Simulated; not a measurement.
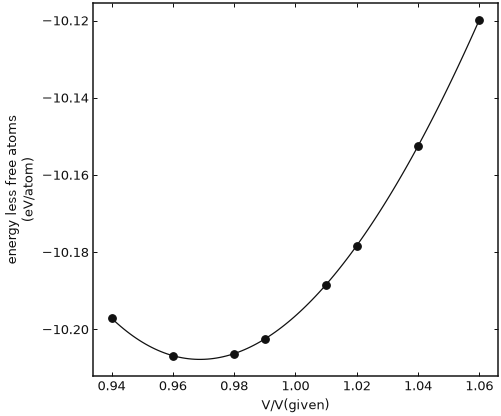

The picture above shows the energy less free atoms against V/V(given).

Computed with an electronic-structure code: periodic Kohn-Sham DFT of a crystal at fixed atoms, scaled to the stated factor times the given cell; pressure positive in compression, energy less spherical unpolarised free atoms. Level: PBEsol.

### For which of these solids was it computed?
A. ZrC, Fm-3m (No. 225), 13.0 Å³/atom
B. Ta, Fm-3m (No. 225), 18.8 Å³/atom
C. AlAs, F-43m (No. 216), 22.7 Å³/atom

B, Ta: energy less free atoms from −10.2068 eV/atom to −10.1198 eV/atom, V0 18.2 Å³/atom, B0 202 GPa. The others give: AlAs, energy less free atoms from −5.0349 eV/atom to −5.0092 eV/atom; ZrC, energy less free atoms from −9.6720 eV/atom to −9.6176 eV/atom, V0 12.72 Å³/atom, B0 236 GPa.

For Ta, limits of the calculation: no spin-orbit coupling on heavy atoms.

Run times: 24 timed runs behind this took 12 to 20 s of wall time each (median 14 s), on one thread of various Arm Neoverse and Intel Xeon processors. The hosts were shared, and the program was a development build.
